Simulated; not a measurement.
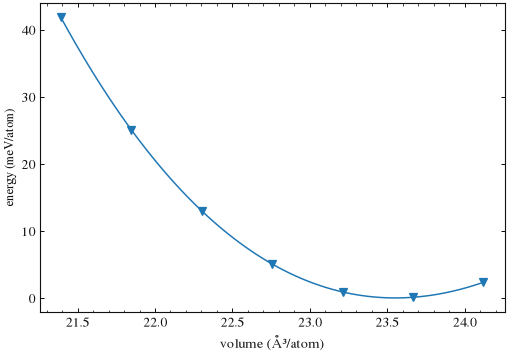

The plot gives the computed energy against volume.

Computed with an electronic-structure code: plane-wave DFT, no spin polarisation; energies at scaled volumes of the given cell, shape and fractions fixed, counted from the fit's minimum, third-order Birch-Murnaghan fit. Level: PBE.

**For which of these solids was it computed?**
A. BeB₂, P6/mmm (No. 191)
B. ZnSe, F-43m (No. 216)
C. PtRh, R-3m (No. 166)
D. Pb, Fm-3m (No. 225)

B, ZnSe: energy from 0.10 meV/atom to 41.86 meV/atom, V0 23.55 Å³/atom, B0 56.7 GPa. The others give: Pb, energy from 0.27 meV/atom to 56.02 meV/atom, V0 31.88 Å³/atom, B0 39.7 GPa; PtRh, energy from 0.00 meV/atom to 86.15 meV/atom, V0 14.86 Å³/atom, B0 252 GPa; BeB₂, energy from 0.01 meV/atom to 17.02 meV/atom, V0 7.12 Å³/atom, B0 202 GPa.

For BeB₂, limits of the calculation: the atomic fractions, and in a volume scan the shape, are frozen while scaling, which makes layered, chain and framework solids too stiff.

For Pb, limits of the calculation: spin-orbit coupling left out, heavy elements.

For PtRh, limits of the calculation: spin-orbit coupling left out, heavy elements; the atomic fractions, and in a volume scan the shape, are frozen while scaling, which makes layered, chain and framework solids too stiff.

Run times: 4 timed runs behind this (PBE equation of state) took 4.5 to 22 s of wall time each, on 1 to 2 threads of various Arm Neoverse and Intel Xeon processors. The hosts were shared with other jobs. The program was a development build.
